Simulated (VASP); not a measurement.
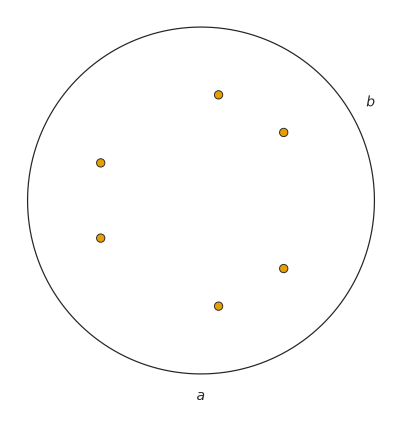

Stereographic projection: filled dots lie in the upper hemisphere, open rings in the lower. The c axis points at the viewer. The poles are all faces of one general form. Computed from the symmetry operations of a computed or model structure of composition BN.

Which point group is this?

3m (C3v), order 6, trigonal system: one threefold axis, three mirror planes.

Which physical properties does it allow?

It is not centrosymmetric; polar, so pyroelectricity and piezoelectricity are allowed; it is not chiral.

Cost: the HSEsol cell relaxation behind this (2 atoms in its input) took 30 min on one MPI rank of Intel Xeon 6975P-C (Granite Rapids). Command: `mpirun -np 1 vasp_std > vasp.out`. The host was shared with other jobs, which can slow a run.
